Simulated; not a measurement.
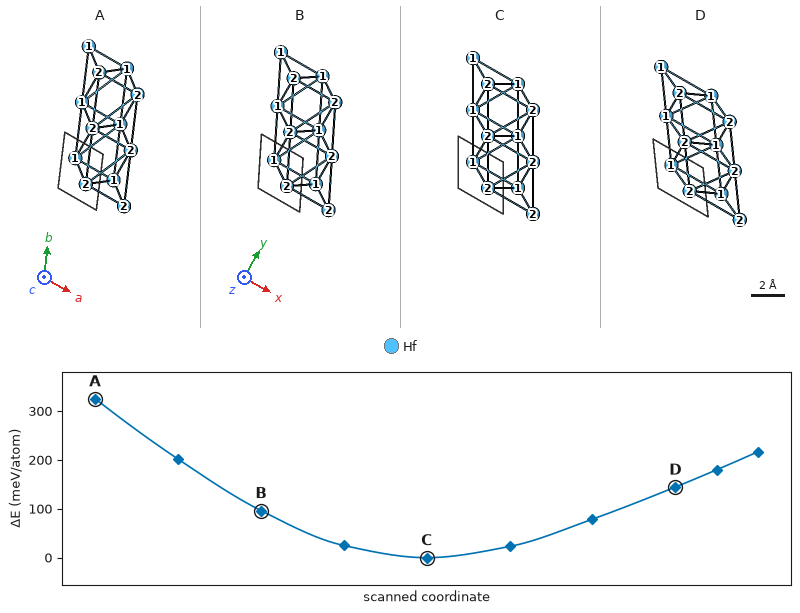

Frames of a one-coordinate scan of crystalline Hf (P6_3/mmc). x, y and z are the Cartesian axes of the input. The picture is a ball-and-stick view of the cell of the calculation, repeated 2 × 3 × 2 with one cell outlined, seen along the c axis.

Method: DFT PBEsol, scalar-relativistic, plane waves, PAW. Set-up: plane-wave cutoff 420 eV; k-point mesh 18 × 18 × 10; occupations gaussian; smearing width 0.15 eV; no spin polarisation. Energies (free energies at the smearing named) are counted from the cell as listed in its source, which wasn't relaxed.

**What is being scanned?**

The cell is strained along x and oppositely along y, with the atoms kept at their fractional coordinates. In the frames the strain is −0.15 (A), −0.075 (B), 0.00 (C), 0.1125 (D). Of the computed points the lowest is at the strain 0.00, 0 meV/atom. At the ends of the scan the energy is 325 meV/atom (−0.15) and 217 meV/atom (0.15). The unrelaxed reference is under a pressure of −3.8 GPa. The distortion takes the space group from P6_3/mmc to Cmcm. At the strain −0.15 the cell of the drawing goes a 3.197 → 2.717 Å, b 3.197 → 3.461 Å, γ 120.0° → 113.1°.

Run times: 10 of the runs behind this (PBEsol single point; inputs of 2 atoms) took 12 to 36 s of wall time each (median 26 s), on one thread of Arm Neoverse V2. Launch command: `dft run input.yaml --threads 1 --pin off --max-ram 2560MiB --backend cpu --events-out ev --progress --plain --runs-dir out`. The hosts were shared with other jobs. The program was a development build.
